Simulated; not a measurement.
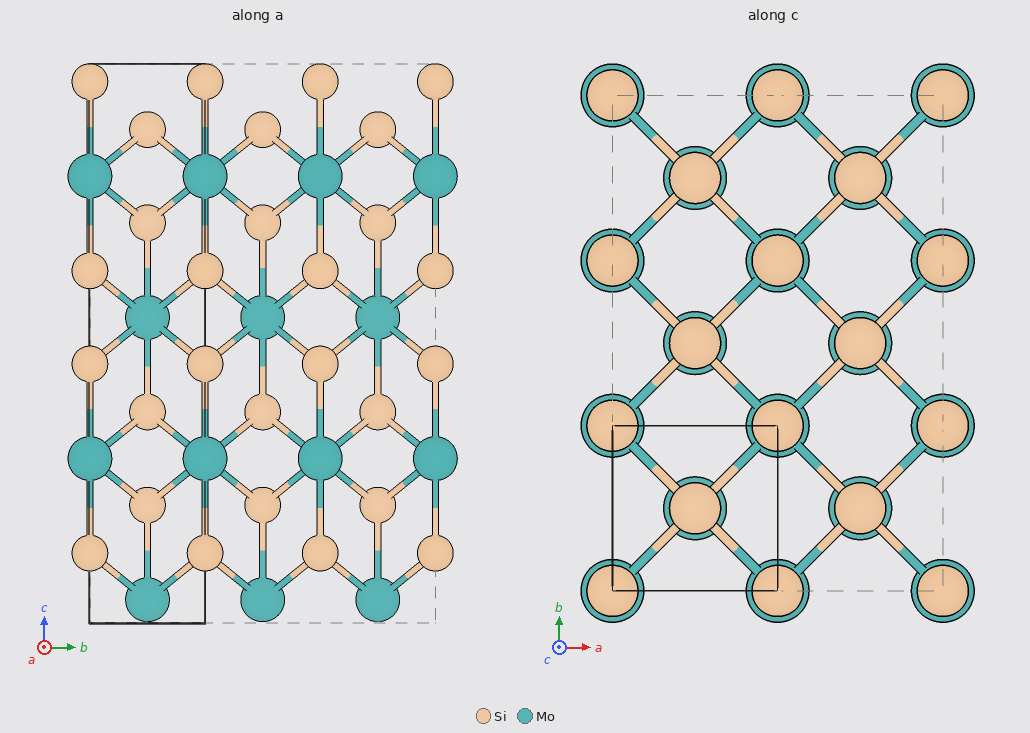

The image is a ball-and-stick drawing of a crystal, viewed along the a axis and along the c axis. The drawing covers 2×3×1 cells, and the solid lines enclose one conventional unit cell.

Si₂Mo, space group P4mm (No. 99), a = 3.19 Å, b = 3.19 Å, c = 15.49 Å, α = 90.00°, β = 90.00°, γ = 90.00°.

Results below were computed with DFT PBEsol, scalar-relativistic, plane waves, PAW; the settings were 420 eV cutoff, k-points about 0.14 Å⁻¹ apart, Gaussian smearing of 0.15 eV, no spin polarisation.

Classify it as metallic or gapped, with the value.

Answer. No gap: in this calculation bands cross the Fermi level.

What pressure does the cell stand under at this volume?

Answer. The computed pressure is 2.9 GPa (compressed: it would expand). The stress isn't hydrostatic: its largest component is 6.2 GPa in size.

The model was built from a structure as deposited in the Crystallography Open Database. The crystal was then opened or pressed together across a cut. A calculation with the program used it as input.

At this level of theory the cell isn't at rest (forces up to 2.0 eV/Å), so its distances can differ from those at equilibrium, the more so the softer the solid.

The PBEsol single point behind this (12 atoms in its input) took 31 s on 2 threads of Intel Xeon at 2.7 GHz, with a peak memory of 0.74 GiB. The command was `dft run input.yaml --threads 2 --pin off --max-ram 5120MiB --backend cpu --events-out ev --progress --plain --runs-dir out`. The host was shared, so the time is rough. The program was a development build.
